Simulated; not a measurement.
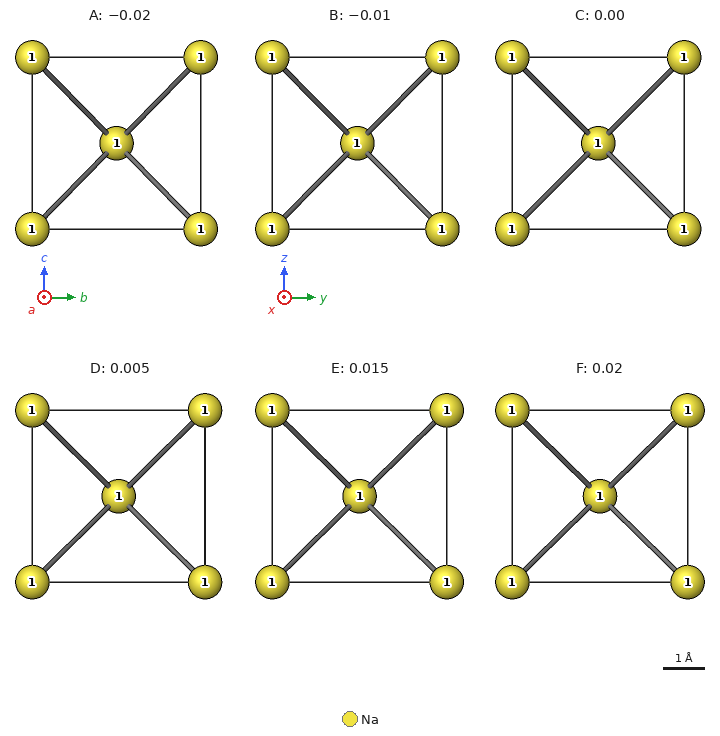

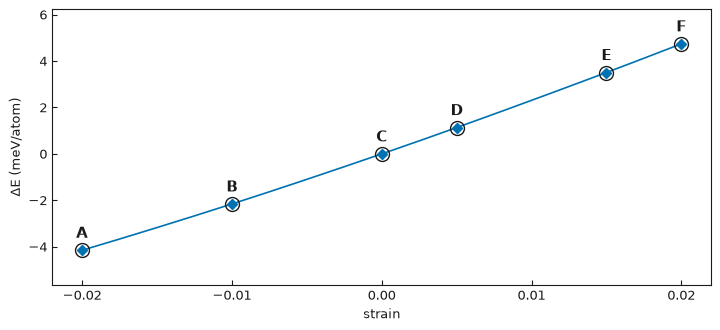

Energy scan for solid Na (Im-3m), in which the cell is strained along y alone, with the atoms kept at their fractional coordinates. x, y and z are the Cartesian axes of the input. The lettered frames are marked on the plot. A ball-and-stick model of the conventional cell (2 times the calculation's cell), seen along the a axis. Lengths and directions refer to the drawn axes.

Computed with DFT LDA, scalar-relativistic, plane waves, PAW. Settings: plane-wave cutoff 420 eV; k-point mesh 16 × 16 × 16; occupations gaussian; smearing width 0.15 eV; no spin polarisation. Energies (free energies at the smearing named) are counted from the cell as listed in its source, which wasn't relaxed.

> Describe the profile.

Of the computed points the lowest is at the strain −0.02, −4.2 meV/atom. The energy is still falling at the end of the range, so the minimum along this coordinate lies there or beyond. The unrelaxed reference is under a pressure of −0.9 GPa, which tilts the curve. The distortion takes the space group from Im-3m to I4/mmm. At the strain −0.02 the cell of the drawing goes b 4.235 → 4.150 Å.

Cost: 6 of the runs behind this (LDA single point) took 2.7 to 6.3 s of wall time each (median 6.1 s), on one thread (processor not recorded). Launch command: `dft run input.yaml --threads 1 --pin off --max-ram 1228MiB --backend cpu --events-out ev --progress --plain --runs-dir out`. The program was a development build.
